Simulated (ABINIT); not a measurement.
**Geometry relaxation of MgSe (part 3 of 3)**

Continued. System: MgSe (2 atoms in the cell). Method: Kohn-Sham DFT of a periodic cell, LDA-PZ, HGH LDA, no spin polarisation (ABINIT 10.8.3); cutoff 734.71 eV, 6×6×6 k-mesh, fermi-dirac of 0.05 eV. The structure derives from a Materials Project entry.

Geometry of the input (Å; fractional positions):
```
0.0000  2.9689  2.9689
2.9689  0.0000  2.9689
2.9689  2.9689  0.0000
Se 0.7500  0.7500  0.7500
Mg 0.0000  0.0000  0.0000
```

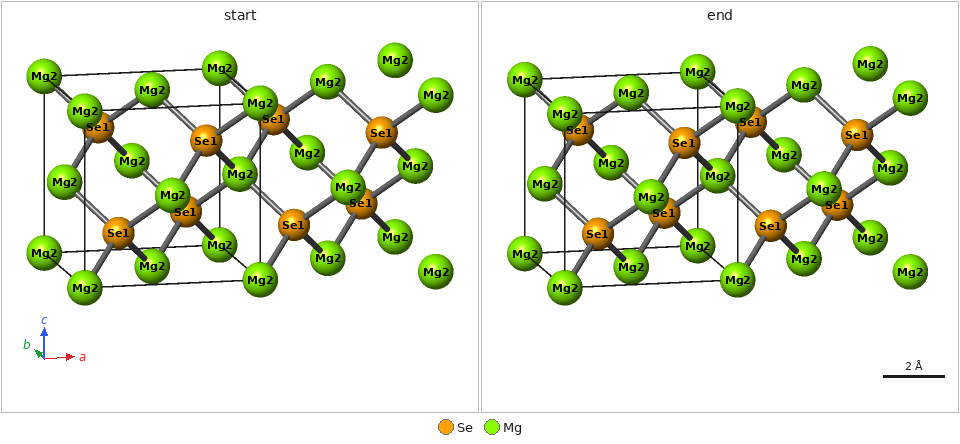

**Figure 1.** Before (left) and after (right) the relaxation, at one scale (ball-and-stick view of the cell 4 times as large as that of the calculation, set on its symmetry axes, repeated 2 × 1 × 1, seen slightly off an axis). Over 4 geometry steps the energy falls by 7.9 meV per atom. All forces vanish by symmetry, so only the cell relaxes. The atoms keep their places relative to the cell (all moves are under 0.005 Å). The volume changes by −4.5 %, with a = b = c 5.938 → 5.847 Å (−1.5 %). Distances before and after: Se1–Mg2 2.571 → 2.532 Å. The space group stays F-43m (No. 216). (Atoms are counted from 1 in the order of the input.)

The LDA-PZ cell relaxation behind this (2 atoms in its input) needed 50 s of wall time on one thread of Arm Neoverse V1. The command was `abinit run.abi > log 2>&1`. The host was shared with other jobs, which can slow a run.
